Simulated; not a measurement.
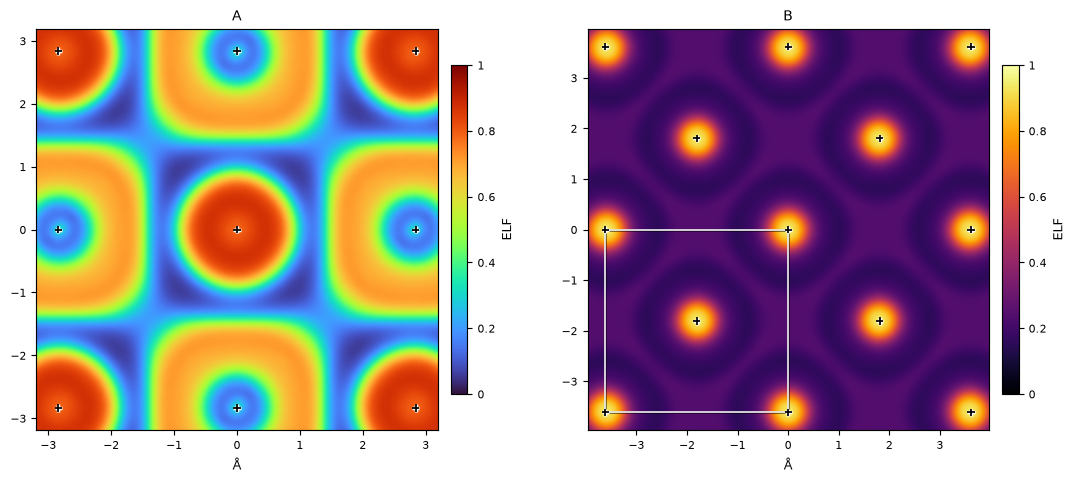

The electron localisation function of 2 systems, each on a plane through atoms (crosses mark nuclei in the plane).

All numbers below come from an electronic-structure code, Kohn-Sham DFT of a periodic cell, RPBE, built-in PAW.

System 1: LuAs, the (010) plane of the conventional cell. Space group Fm-3m; a structure from a database of computed crystals, not necessarily the ambient phase; computed pressure about 3 GPa in this cell.

```
Lu As
1.0
     5.67638    0.00000    0.00000
     0.00000    5.67638    0.00000
     0.00000    0.00000    5.67638
Lu As
4 4
Cartesian
  2.8382 0.0000 0.0000
  0.0000 2.8382 0.0000
  0.0000 0.0000 2.8382
  2.8382 2.8382 2.8382
  0.0000 0.0000 0.0000
  2.8382 2.8382 0.0000
  2.8382 0.0000 2.8382
  0.0000 2.8382 2.8382
```

System 2: Cu, the (010) plane of the conventional cell. Space group Fm-3m; computed pressure about 7 GPa in this cell.

```cif
data_structure
_symmetry_space_group_name_H-M 'P 1'
_symmetry_Int_Tables_number 1
_cell_length_a 3.6150
_cell_length_b 3.6150
_cell_length_c 3.6150
_cell_angle_alpha 90.000
_cell_angle_beta 90.000
_cell_angle_gamma 90.000
_cell_volume 47.24
loop_
_atom_site_label
_atom_site_type_symbol
_atom_site_fract_x
_atom_site_fract_y
_atom_site_fract_z
_atom_site_occupancy
Cu1 Cu 0.00000 0.00000 0.00000 1
Cu2 Cu 0.50000 0.50000 0.00000 1
Cu3 Cu 0.50000 0.00000 0.50000 1
Cu4 Cu 0.00000 0.50000 0.50000 1
```

Match each panel to its system.

Panel A is system 1, LuAs: the plane holds Lu and As. Lu–As (2.84 Å): the ELF is about 0.35 at the midpoint. Panel B is system 2, Cu: the plane holds Cu. Cu–Cu (2.56 Å): the ELF is about 0.20 at the midpoint; no localised pair shows between them.

Wall time of the runs: RPBE single point, 0.89 s; RPBE band structure (2 atoms), 3 s. They ran on 2 threads of Arm Neoverse V1. Launch command: `dft run input.yaml --threads 2 --pin off --max-ram 5632MiB --backend cpu --events-out ev --progress --plain --runs-dir out`. The times give a sense of scale, and aren't a controlled comparison. The hosts were shared, and the program was a development build.
